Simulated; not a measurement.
## SnO₂: 8 runs along one coordinate

System: SnO₂ (Cmm2, 6 atoms in the cell).
Method: DFT r2SCAN, scalar-relativistic, plane waves, PAW, no spin polarisation.

The 8 runs differ only in the geometry, by a shift of atoms along one path in a fixed cell. The shift s is measured from run 5: Sn1 moves along the Cartesian direction (0.00, 0.00, −1.00). The structure derives from an entry of the Crystallography Open Database.

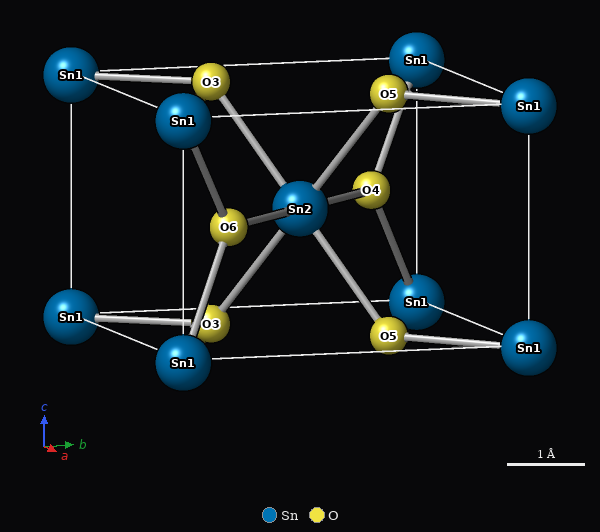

Figure 1. The structure of run 5 (ball-and-stick view of the cell of the calculation, seen slightly off an axis; atoms are numbered from 1 in the order of the input). An atom can appear more than once, as a periodic image.

**Input of run 5**
```yaml
crystal:
  lattice:
    - [4.7602164794, 0.0, 0.0]
    - [0.0, 4.7602164794, 0.0]
    - [0.0, 0.0, 3.2005650981]
  atoms:
    - { symbol: Sn, position: [0.0, 0.0, -0.0117166809] }
    - { symbol: Sn, position: [0.5, 0.5, 0.5] }
    - { symbol: O, position: [0.3058934983, 0.3058934983, 0.0] }
    - { symbol: O, position: [0.1941065017, 0.8058934983, 0.5] }
    - { symbol: O, position: [0.6941065017, 0.6941065017, 0.0] }
    - { symbol: O, position: [0.8058934983, 0.1941065017, 0.5] }
basis:
  ecutwfc: 500
kpoints:
  mp_grid: { grid: [6, 6, 8] }
hamiltonian:
  xc: r2scan
scf:
  occupations: { method: gaussian, width: 0.05 }
output:
  forces: true
  stress: true
  eigenvalues: true
```

Command:
```bash
dft run input.yaml --threads 1 --pin off --max-ram 2560MiB --backend cpu --events-out ev --progress --plain --runs-dir out
```

Run 7 differs from it as follows:
```diff
-    - { symbol: Sn, position: [0.0, 0.0, -0.0117166809] }
+    - { symbol: Sn, position: [0.0, 0.0, -0.0234333618] }
```

**Results, with one run withheld**

| run | shift s of Sn1 (Å) | free energy per atom, from the lowest run given (meV) | pressure (GPa) | gap on the mesh (eV) | force along the path (eV/Å) |
| --- | --- | --- | --- | --- | --- |
| 1 | −0.1375 | 16.41 | 0.82 | 1.77 | 2.022 |
| 2 | −0.0875 | 3.88 | 0.20 | 1.77 | 0.995 |
| 3 | −0.0250 | 0.00 | 0.00 | 1.77 | −0.247 |
| 4 | −0.0125 | 0.77 | 0.04 | 1.77 | −0.495 |
| 5 | 0.0000 | 2.06 | 0.11 | 1.77 | −0.744 |
| 6 | 0.0250 | 6.21 | 0.31 | 1.77 | −1.247 |
| 7 | 0.0375 | ? | ? | ? | ? |
| 8 | 0.0500 | 12.47 | 0.62 | 1.77 | −1.760 |

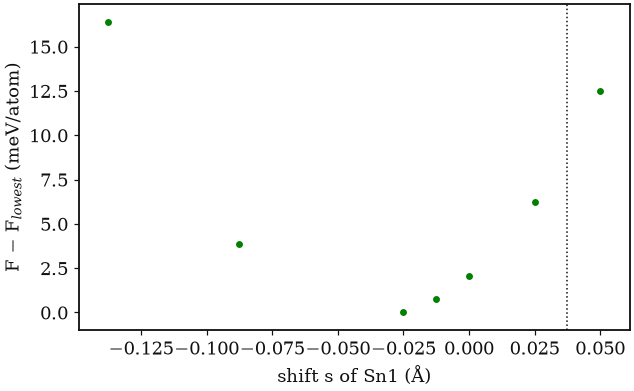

Figure 2. Free energy per atom of the runs given; the dotted line marks run 7.

Fit the runs given and predict run 7.

A cubic polynomial in the coordinate, fitted to the 7 runs given, misses them by at most 0.02 meV per atom. With x = s + 0.0268, it reads F = −0.085543 + 35.692 x + 1664.9 x² − 30.719 x³ (meV per atom). At run 7 it gives 9.08 meV per atom, and the run itself gives 9.07. The slope of the fit gives a force −dF/ds of −1.497 eV/Å along the path (summed over the atoms that move), and the printed forces give −1.502 eV/Å. The fit has its minimum at s = −0.0375 Å.

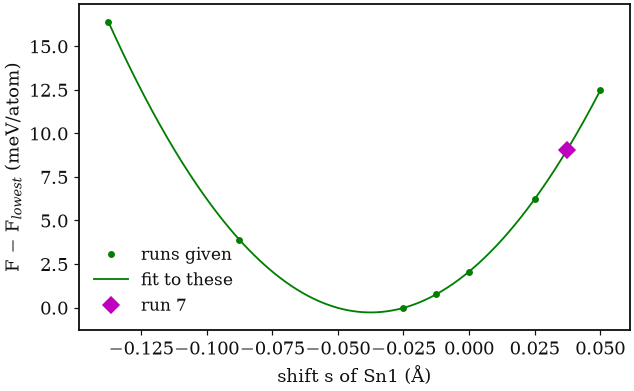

Figure 3. The fit and the withheld run.

**Output, shortened to warnings, some set-up lines, iterations and results (run 7)**
```
Basis set: ecut = 500 eV, 1867 PW (Γ), exchange–correlation on 144×144×96 points (64 copies of the dense FFT grid, shifted against one another)
Symmetry: 4 space group operations
k-points: 65 of 288 (time reversal used)
Initial density: superposition of atomic densities (neutral atoms: chi_scale 0, normalization atom), corrected by the library's trained network
[...]
SCF iter   1: F=—  HF=-14352.268455 eV  |F-HF|=—  |Δ(HF+E_count)|=         —  Δρ=1.03e-2  dr2=5.61e-2  dr2_τ=2.71e-1  ethr=1.77e-3  ⟨swp⟩=6.0  Hψ=9120  notcnv=0  defer=11
SCF iter   2: F=—  HF=-14352.372818 eV  |F-HF|=—  |Δ(HF+E_count)|=   1.04e-1  Δρ=6.12e-3  dr2=1.49e-2  dr2_τ=9.99e-4  ethr=1.08e-4  ⟨swp⟩=2.0  Hψ=3914  notcnv=0  defer=117
SCF iter   3: F=—  HF=-14352.371875 eV  |F-HF|=—  |Δ(HF+E_count)|=   9.43e-4  Δρ=8.29e-4  dr2=4.65e-4  dr2_τ=1.00e-4  ethr=2.87e-5  ⟨swp⟩=1.0  Hψ=1963  notcnv=0  defer=52
SCF iter   4: F=—  HF=-14352.371959 eV  |F-HF|=—  |Δ(HF+E_count)|=   8.42e-5  Δρ=2.82e-4  dr2=4.17e-5  dr2_τ=4.30e-6  ethr=8.95e-7  ⟨swp⟩=2.0  Hψ=2963  notcnv=0  defer=52
SCF iter   5: F=—  HF=-14352.371968 eV  |F-HF|=—  |Δ(HF+E_count)|=   8.83e-6  Δρ=1.21e-4  dr2=1.23e-5  dr2_τ=7.27e-7  ethr=8.03e-8  ⟨swp⟩=2.0  Hψ=3009  notcnv=0  defer=52
SCF iter   6: F=—  HF=-14352.371965 eV  |F-HF|=—  |Δ(HF+E_count)|=   2.75e-6  Δρ=5.73e-5  dr2=2.51e-6  dr2_τ=7.60e-8  ethr=2.36e-8  ⟨swp⟩=2.2  Hψ=3515  notcnv=0  defer=52
SCF iter   7: F=-14352.371965 eV  HF=-14352.371965 eV  |F-HF|=1.69e-8  |Δ(HF+E_count)|=   6.29e-7  Δρ=7.50e-6  dr2=3.69e-8  dr2_τ=2.20e-9  ethr=1.92e-10  ⟨swp⟩=8.2  Hψ=10007  …
SCF 1 converged in 7 iterations: F = -14352.371965 eV  dr2 = 3.69e-8
SCF converged after 7 iterations
Free energy (F): -14352.371965 eV
Harris-Foulkes:  -14352.371965 eV  (|F-HF|=1.69e-8)
Internal energy: -14352.371965 eV  (E = F + TS)
E sigma→0 (E₀):  -14352.371965 eV
Fermi energy:    9.758352 eV
--- Per-component energies (eV) ---
  E_band       = -165.093185
  E_kinetic    = 1085.928716
  E_local      = -2888.117914  (includes V_loc(G=0)·N_el)
  E_nonlocal   = 131.586657
  E_hartree    = 1503.220986
  E_xc         = -1035.854228
  E_vxc        = -622.738985  (∫ρ·V_xc dr)
  E_paw        = -8986.318797  (= ΣΔE_a)
  E_vpaw       = -917.503251  (= ΣTr[D̂ρ^β])
  E_aug_tail   = 0.003908  (compensation charges beyond the density's cutoff)
  E_vtau       = 39.302364  (kinetic-family band-sum trace: ∫τ·v_τ [+ j·A + Jᵃ·Aᵃ] dr)
  E_ewald      = -4164.164167
  E_core_change = 1.342876  (= ΣΔE_core)
  E_smearing   = -0.000000  (= −TS)
  E_closure    = 0.000000  (closes the sum)
  Σ components = -14352.371965   (vs F -14352.371965, Δ=0.00e0)
--- Forces (eV/Å), atoms counted from 1 ---
  atom   1  Sn     0.00000000     0.00000000     1.50233318
  atom   2  Sn    -0.00000000    -0.00000000    -0.01381239
  atom   3  O     -0.00783862    -0.00783862    -0.03355676
  atom   4  O      0.09307080    -0.09307080    -0.71070527
  atom   5  O      0.00783862     0.00783862    -0.03355676
  atom   6  O     -0.09307080     0.09307080    -0.71070527
  max |Σ_I F_I| component: 3.26e-6 eV/Å
--- Stress (GPa, compression-positive) ---
        0.331226      -0.436569       0.000000
       -0.436569       0.331226       0.000000
        0.000000       0.000000       0.701139
  P = ⅓ Tr σ = 0.4545 GPa (4.545 kbar)
```

Time and hardware: 7 timed runs behind this (r2SCAN single point; inputs of 6 atoms) needed 12 to 13 s of wall time each (median 12 s), on one thread of Intel Xeon 6975P-C (Granite Rapids). The hosts were shared with other jobs. The program was a development build.
